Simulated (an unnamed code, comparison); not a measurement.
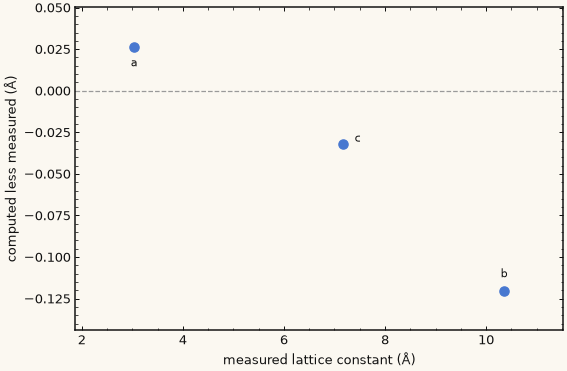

The picture above shows the comparison of calculated and measured values of the lattice constant for NaIrO₃ (post-perovskite (CaIrO3 type)), space group Cmcm (No. 63). The deviations are plotted against the measured values.

Calculation (unnamed code): density functional and related methods for the ideal system with static nuclei, beside a published experiment.

```tsv
setting	value
method	PBEsol
wave cutoff	420 eV
k mesh	12x12x6
```

The measurement: synchrotron powder XRD, Rietveld; powder.

Q: How well does the calculation follow the measurement?

A: The mean deviation, computed less measured, is −0.04 Å and the mean absolute deviation 0.06 Å.

Q: Which value is missed most?

A: The largest miss is that of b: 10.24 computed against 10.36 Å measured.

Notes kept with the whole set of runs made for this paper; some concern runs or levels that aren't shown here:
- Cells, moduli and phonons were computed without spin-orbit coupling.
- The levels differ in their occupations: smearing of 0.1 eV for LDA; smearing of 0.15 eV for PBEsol.
- Plain PBE (with or without D3, U or spin-orbit coupling) is not among the levels shown.
- r2SCAN is not among the levels shown.

The computed values:

```tsv
value	computed lattice constant (Å)	measured
a	3.07	3.04
b	10.24	10.36
c	7.14	7.18
```

Wall time of the runs with 10 atoms in the input, where recorded: LDA single point, 3.5 s; LDA cell relaxation (2 runs), 12 to 66 s each; PBEsol cell relaxation, 4.1 min; PBEsol elastic-constant run, 51 min. They ran on 4 threads of Intel Xeon Platinum 8488C (Sapphire Rapids) or Intel Xeon at 2.5 GHz (Skylake/Cascade Lake). Each time covers all that its run computed. The hosts were shared with other jobs. The unnamed code was a development build.
